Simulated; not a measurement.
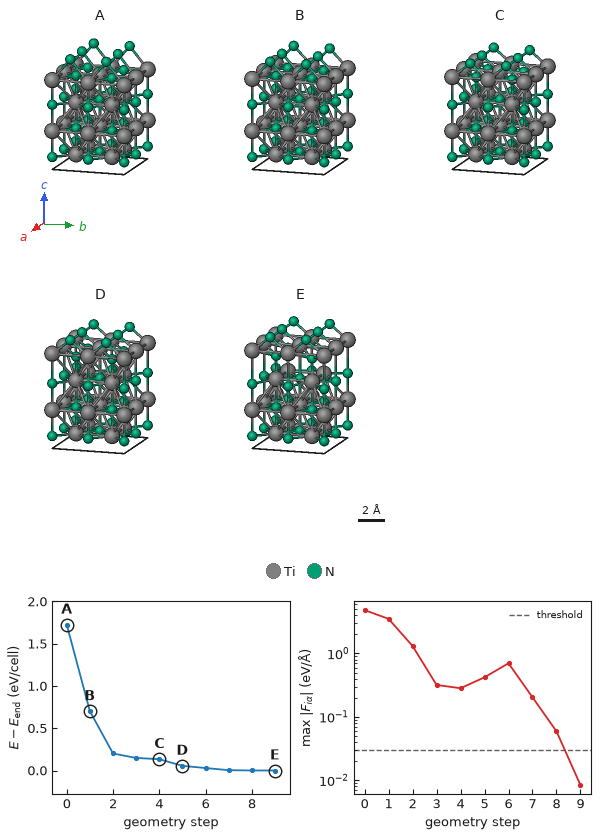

Frames of a constrained relaxation of a slab of composition Ti₄N₅ (cut from the Fm-3m phase), marked on the history of the run. The picture is a ball-and-stick view of the 2 × 2 repeat of the cell, outlined in the plane, without the vacuum, seen slightly off an axis.

Case: N put at a hollow Ti-Ti site. The slab is the (1 0 0) face of TiN with N on it. 4 atoms are held fixed.

Theory: DFT PBEsol, scalar-relativistic, plane waves, PAW. (plane-wave cutoff 420 eV; k-point mesh 10 × 10 × 1; occupations gaussian; smearing width 0.1 eV; no spin polarisation; dipole correction; atoms relaxed in a fixed cell; force threshold 0.03 eV/Å; at most 70 steps)

Question: What happens along the run?

Answer: The energy falls by 1.726 eV per cell of the calculation in 9 geometry steps. Largest force component left free by the constraints: 4.8 eV/Å at the start, 0.0084 eV/Å at the end. The atom that moves furthest is a Ti atom (0.69 Å along the normal (+c)). By element the largest moves are Ti 0.69 Å, N 0.11 Å. The cell stays as it was. Some distances before and after: N–Ti 1.981 → 2.686 Å, N–Ti 2.320 → 1.899 Å, Ti–Ti 2.897 → 3.269 Å, N–Ti 2.155 → 1.869 Å. Among the angles between lasting bonds that change: Ti–N–Ti 171.2° → 146.4°, Ti–N–Ti 79.7° → 103.0°, Ti–N–Ti 85.6° → 106.8°. Cost: 3.5 min on 2 threads of Arm Neoverse V2, with other jobs on the host, peak memory 0.61 GiB. From step 0 to 1: an N atom moves most (0.19 Å), energy −1.024 eV per cell of the calculation. From step 1 to 4: a Ti atom moves most (0.15 Å), energy −0.567 eV per cell of the calculation. From step 4 to 5: a Ti atom moves most (0.20 Å), energy −78.9 meV per cell of the calculation. From step 5 to 9: Ti and N atoms move most (0.25 Å), energy −55.0 meV per cell of the calculation.

| step | E − E(0), meV/atom | largest force component, eV/Å |
| --- | --- | --- |
| 0 | 0.00 | 4.8362 |
| 1 | -113.82 | 3.5184 |
| 2 | -169.37 | 1.3127 |
| 3 | -175.26 | 0.3191 |
| 4 | -176.86 | 0.2827 |
| 5 | -185.63 | 0.4210 |
| 6 | -188.50 | 0.7007 |
| 7 | -191.33 | 0.2037 |
| 8 | -191.72 | 0.0592 |
| 9 | -191.74 | 0.0084 |

Limits of the set-up: the cell has an odd number of electrons but was run without spin polarisation; the periodic images lie only 3.0 Å apart, so the values are limited by the cell's size.
